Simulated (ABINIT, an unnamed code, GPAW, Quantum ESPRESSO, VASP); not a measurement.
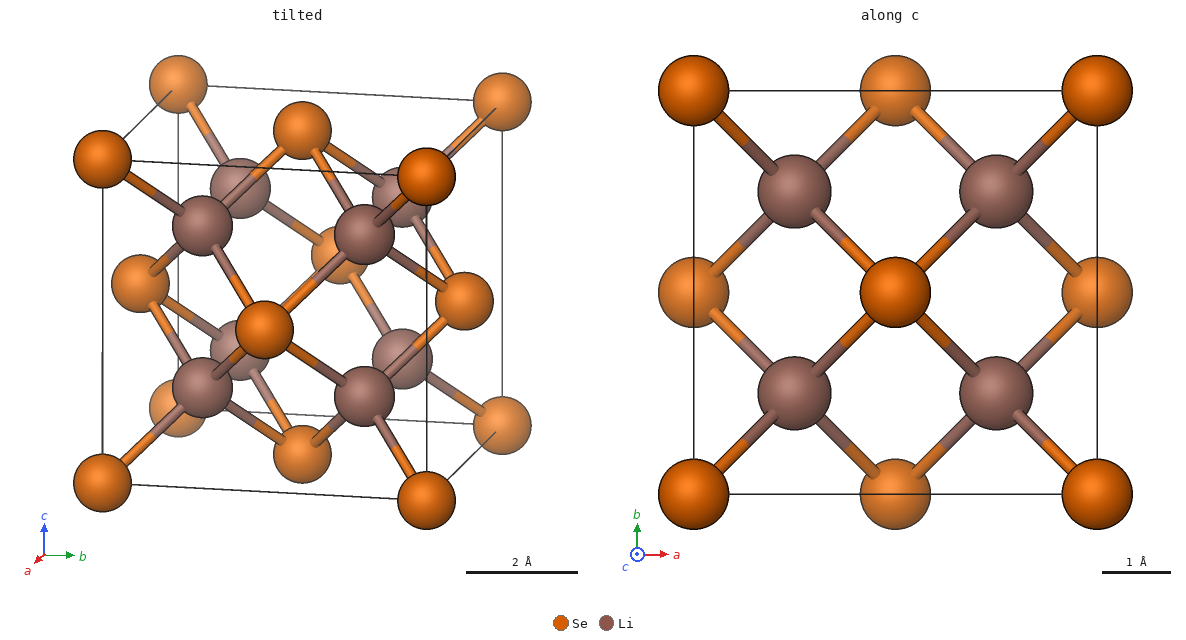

Li₂Se, antifluorite, space group Fm-3m (No. 225), a = 6.005 Å, b = 6.005 Å, c = 6.005 Å, α = 90.00°, β = 90.00°, γ = 90.00°. Structure drawing (ball-and-stick), viewed slightly off an axis and along the c axis. The lines enclose the conventional unit cell; boundary atoms appear with their images. The cell is a structure as deposited in the Crystallography Open Database.

One fixed geometry in five programs or potential sets. Alike in all runs: functional PBE; k mesh 8 × 8 × 8 on the run's cell of 3 atoms; occupations fermi-dirac, width 0.05 eV; no spin polarisation; no spin-orbit coupling. A dash marks a pressure that wasn't computed or isn't reliable.

```tsv
program	gap (eV)	pressure (GPa)
GPAW (PAW data 1.2.1)	2.97	0.4
VASP (PBE potentials, release 64 Se, Li_sv)	2.97	-
Quantum ESPRESSO (SSSP 1.3 efficiency)	2.97	0.1
unnamed-code LAPW (all-electron)	?	?
ABINIT (JTH PAW PBE v2.0)	2.97	0.1
```

> What does unnamed-code LAPW (all-electron) give?

A gap of 2.98 eV and a pressure of 0.0 GPa. The other rows span 2.97 to 2.97 eV and 0.1 to 0.4 GPa.

> Is this cell larger or smaller than the equilibrium cell of this functional?

The pressures reach from 0.0 to 0.4 GPa, across zero or close to it, so the programs don't settle the sign.

Gaps are the least found on the k-mesh, which can miss the band edges. Plane-wave pressures hold the error of each finite cutoff.

Notes on single rows: VASP (PBE potentials, release 64 Se, Li_sv): the cutoff is under 1.25 times the usual one of these potentials, so pressure, stress and relaxed cells hold a basis-set (Pulay) error.

Caveat: semilocal functionals give gaps below the measured ones.

Cost of the runs:

|  | GPAW | VASP | Quantum ESPRESSO | unnamed code | ABINIT |
| --- | --- | --- | --- | --- | --- |
| wall time | - | - | - | 2.9 s | - |
| run on | 1 thread | 1 core | 1 thread | 2 threads | 1 thread |
| processor | AMD EPYC 9R45 (Zen 5) | Intel Xeon Platinum 8488C (Sapphire Rapids) | AMD EPYC 9R45 (Zen 5) | Arm Neoverse V1 | Arm Neoverse V1 |
| launch command | `OMP_NUM_THREADS=1 python run.py` | `mpirun -np 1 vasp_std > vasp.out` | several commands | `dft run input.yaml --threads 2 --pin off --max-ram 6144MiB --backend cpu --events-out ev --progress --plain --runs-dir out` | `abinit run.abi > log 2>&1` |

Timed once on a shared host, so it is rough. A run may also have computed things that aren't shown. The unnamed code was a development build. The version of Quantum ESPRESSO was 7.5.
